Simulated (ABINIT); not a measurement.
**Run report: C, optical-spectrum calculation (part 1 of 2)**

System: C (2 atoms in the cell).
Method: Kohn-Sham DFT of a periodic cell, PBE, PseudoDojo NC SR PBE v0.5 standard, no spin polarisation (ABINIT 10.8.3).

The structure derives from an entry of the Crystallography Open Database.

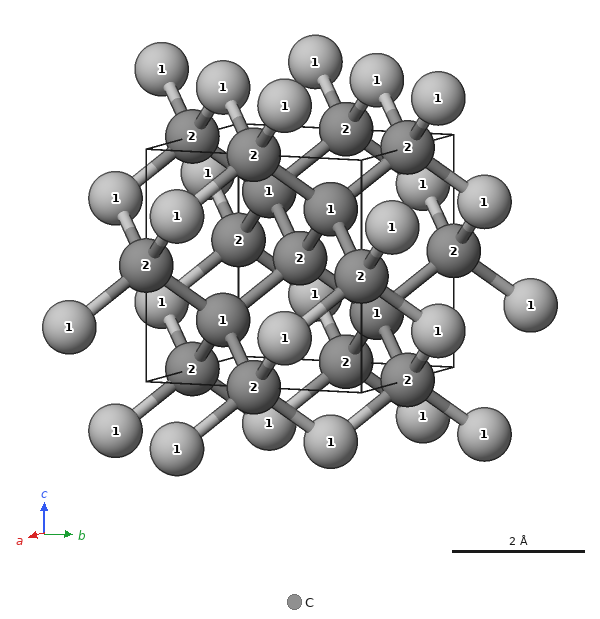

The input geometry (ball-and-stick view of the cell 4 times as large as that of the calculation, set on its symmetry axes, seen slightly off an axis; neighbours outside the cell are drawn fainter; atoms are numbered from 1 in the order of the input). An atom can appear more than once, as a periodic image. Near neighbours in the periodic cell (some may lie outside the picture): C has 4 C at 1.55 Å.

**Input file**
```
# Datasets
ndtset 3

# Pseudopotentials
pp_dirpath "./"
pseudos "C.upf"

# Structure
acell 3*1.0
rprim
     0.0000000000     3.3756032255     3.3756032255
     3.3756032255     0.0000000000     3.3756032255
     3.3756032255     3.3756032255     0.0000000000
ntypat 1
znucl 6
natom 2
typat 1 1
chkprim 0
chksymtnons 0
tolsym 1.0e-6
xred
            3/4            3/4            3/4
            1/2            1/2            1/2

# Plane-wave basis
ecut 41.0
ecutsm 0.5

# k points
ngkpt 8 8 8
nshiftk 4
shiftk
     0.5000000000     0.5000000000     0.5000000000
     0.5000000000     0.0000000000     0.0000000000
     0.0000000000     0.5000000000     0.0000000000
     0.0000000000     0.0000000000     0.5000000000
istwfk *1

# Exchange and correlation
ixc 11

# Bands and occupations
occopt 1

# SCF cycle
nstep 80
diemac 6.0

# Output
iomode 3
prteig 0
prtebands 0

# Dataset 1: ground state
nband1 4
tolvrs1 1.0e-12
prtden1 1
prtwf1 0
kptopt1 1

# Dataset 2: empty bands at fixed density
iscf2 -2
getden2 1
nband2 14
nbdbuf2 4
tolwfr2 1.0e-12
nstep2 120
prtden2 0
kptopt2 1

# Dataset 3: wave functions and velocity matrix elements in the full zone
optdriver3 8
wfk_task3 "wfk_optics_fullbz"
getwfk3 2
nband3 10
kptopt3 1
prtevk3 1
inclvkb3 2
```

**File optic.abi**
```
&FILES
 ddkfile_1 = 'runo_DS3_1_EVK.nc',
 ddkfile_2 = 'runo_DS3_2_EVK.nc',
 ddkfile_3 = 'runo_DS3_3_EVK.nc',
 wfkfile = 'runo_DS3_WFK.nc'
/
&PARAMETERS
 broadening = 0.005512,
 domega = 0.002,
 maxomega = 0.8,
 scissor = 0.018375,
 tolerance = 0.002
/
&COMPUTATIONS
 num_lin_comp = 1,
 lin_comp = 11,
 num_nonlin_comp = 0
/
```

Run as:
```bash
abinit run.abi > log 2>&1
optic optic.abi > optic.log 2>&1
```

**What the program printed**
```
.Version 10.8.3 of ABINIT
 DATASET    1 : space group Fd -3 m (#227); Bravais cF (face-center cubic)
================================================================================
 Values of the parameters that define the memory need for DATASET  1.
     intxc =       0    ionmov =       0      iscf =       7    lmnmax =       4
     lnmax =       4     mgfft =      30  mpssoang =       2    mqgrid =    3001
     natom =       2  nloc_mem =       1    nspden =       1   nspinor =       1
    nsppol =       1      nsym =      48    n1xccc =    2501    ntypat =       1
    occopt =       1   xclevel =       2
       mpw =         974          nfft =       27000          nkpt =          60
================================================================================
================================================================================

 DATASET    2 : space group Fd -3 m (#227); Bravais cF (face-center cubic)
================================================================================
 Values of the parameters that define the memory need for DATASET  2.
     intxc =       0    ionmov =       0      iscf =      -2    lmnmax =       4
     lnmax =       4     mgfft =      30  mpssoang =       2    mqgrid =    3001
     natom =       2  nloc_mem =       1    nspden =       1   nspinor =       1
    nsppol =       1      nsym =      48    n1xccc =    2501    ntypat =       1
    occopt =       1   xclevel =       2
       mpw =         974          nfft =       27000          nkpt =          60
================================================================================
================================================================================

 DATASET    3 : space group Fd -3 m (#227); Bravais cF (face-center cubic)
================================================================================
 Values of the parameters that define the memory need for DATASET  3.
     intxc =       0    ionmov =       0      iscf =       7    lmnmax =       4
     lnmax =       4     mgfft =      30  mpssoang =       2    mqgrid =    3001
     natom =       2  nloc_mem =       1    nspden =       1   nspinor =       1
    nsppol =       1      nsym =      48    n1xccc =    2501    ntypat =       1
    occopt =       1   xclevel =       2
       mpw =         974          nfft =       27000          nkpt =          60
================================================================================
================================================================================

--------------------------------------------------------------------------------
------------- Echo of variables that govern the present computation ------------
--------------------------------------------------------------------------------
 -outvars: echo values of preprocessed input variables --------
            acell      1.0000000000E+00  1.0000000000E+00  1.0000000000E+00 Bohr
              amu      1.20110000E+01
          chkprim           0
      chksymtnons           0
           diemac      6.00000000E+00
             ecut      4.10000000E+01 Hartree
           ecutsm      5.00000000E-01 Hartree
           getden1          0
           getden2          1
           getden3          0
           getwfk1          0
           getwfk2          0
           getwfk3          2
             iscf1          7
             iscf2         -2
             iscf3          7
              ixc          11
           jdtset        1    2    3
                       outvar_i_n : Printing only first  50 k-points.
         kptrlatt        8   -8    8     -8    8    8     -8   -8    8
          kptrlen      5.40096516E+01
            natom           2
            nband1          4
            nband2         14
            nband3         10
           nbdbuf1          0
           nbdbuf2          4
           nbdbuf3          0
           ndtset           3
            ngfft          30      30      30
             nkpt          60
            nstep1         80
            nstep2        120
            nstep3         80
             nsym          48
           ntypat           1
        optdriver1          0
        optdriver2          0
        optdriver3          8
           prtden1          1
           prtden2          0
           prtden3          1
        prtebands           0
           prteig           0
           prtevk1          0
           prtevk2          0
           prtevk3          1
            prtwf1          0
            prtwf2          1
            prtwf3          1
            rprim      0.0000000000E+00  3.3756032255E+00  3.3756032255E+00
                       3.3756032255E+00  0.0000000000E+00  3.3756032255E+00
                       3.3756032255E+00  3.3756032255E+00  0.0000000000E+00
           shiftk      5.00000000E-01  5.00000000E-01  5.00000000E-01
          spgroup         227
           tolsym      1.00000000E-06
           tolvrs1     1.00000000E-12
           tolvrs2     0.00000000E+00
           tolvrs3     0.00000000E+00
           tolwfr1     0.00000000E+00
           tolwfr2     1.00000000E-12
           tolwfr3     0.00000000E+00
            typat      1  1
         wfk_task1          0
         wfk_task2          0
         wfk_task3          7
                       outvars : Printing only first  50 k-points.
           xangst      2.6794384482E+00  2.6794384482E+00  2.6794384482E+00
                       1.7862922988E+00  1.7862922988E+00  1.7862922988E+00
            xcart      5.0634048382E+00  5.0634048382E+00  5.0634048382E+00
                       3.3756032255E+00  3.3756032255E+00  3.3756032255E+00
             xred      7.5000000000E-01  7.5000000000E-01  7.5000000000E-01
                       5.0000000000E-01  5.0000000000E-01  5.0000000000E-01
            znucl        6.00000

================================================================================

 chkinp: Checking input parameters for consistency, jdtset=   1.

 chkinp: Checking input parameters for consistency, jdtset=   2.

 chkinp: Checking input parameters for consistency, jdtset=   3.

================================================================================
== DATASET  1 ==================================================================

--- !DatasetInfo
iteration_state: {dtset: 1, }
dimensions: {natom: 2, nkpt: 60, mband: 4, nsppol: 1, nspinor: 1, nspden: 1, mpw: 974, }
cutoff_energies: {ecut:  41.0, pawecutdg:  -1.0, }
electrons: {nelect:   8.00000000E+00, charge:   0.00000000E+00, occopt:   1.00000000E+00, tsmear:   1.00000000E-02, }
meta: {optdriver: 0, ionmov: 0, optcell: 0, iscf: 7, paral_kgb: 0, }
...

 Exchange-correlation functional for the present dataset will be:
  GGA: Perdew-Burke-Ernzerhof functional - ixc=11
  J.P.Perdew, K.Burke, M.Ernzerhof, PRL 77, 3865 (1996)

 Real(R)+Recip(G) space primitive vectors, cartesian coordinates (Bohr,Bohr^-1):
 R(1)=  0.0000000  3.3756032  3.3756032  G(1)= -0.1481217  0.1481217  0.1481217
 R(2)=  3.3756032  0.0000000  3.3756032  G(2)=  0.1481217 -0.1481217  0.1481217
 R(3)=  3.3756032  3.3756032  0.0000000  G(3)=  0.1481217  0.1481217 -0.1481217
 Unit cell volume ucvol=  7.6927953E+01 bohr^3
 Angles (23,13,12)=  6.00000000E+01  6.00000000E+01  6.00000000E+01 degrees

 getcut: wavevector=  0.0000  0.0000  0.0000  ngfft=  30  30  30
         ecut(hartree)=     41.000   => boxcut(ratio)=   2.18263

--- Pseudopotential description ------------------------------------------------
- pspini: atom type   1  psp file is ./C.upf
   6.00000   4.00000  171031                  znucl, zion, pspdat
12 -101130 1 -1 1248                          pspcod,pspxc,lmax,lloc,mmax
     nproj     2     2

   6.90154688E+01                                ecore*ucvol(ha*bohr**3)
--------------------------------------------------------------------------------

================================================================================

--- !BeginCycle
iteration_state: {dtset: 1, }
solver: {iscf: 7, nstep: 80, nline: 4, wfoptalg: 0, }
tolerances: {tolvrs: 1.00E-12, }
...

     iter   Etot(hartree)      deltaE(h)  residm     vres2
 ETOT  1  -12.023648176741    -1.202E+01 1.664E-01 4.762E+01
 ETOT  2  -12.037588072677    -1.394E-02 6.373E-05 3.825E-01
 ETOT  3  -12.037637138076    -4.907E-05 4.264E-06 1.858E-03
 ETOT  4  -12.037637301713    -1.636E-07 1.144E-07 3.824E-05
 ETOT  5  -12.037637304290    -2.576E-09 2.156E-09 6.046E-08
 ETOT  6  -12.037637304310    -1.993E-11 1.059E-10 1.354E-10
 ETOT  7  -12.037637304310    -2.274E-13 1.912E-12 7.168E-13

 At SCF step    7       vres2   =  7.17E-13 < tolvrs=  1.00E-12 =>converged.
```
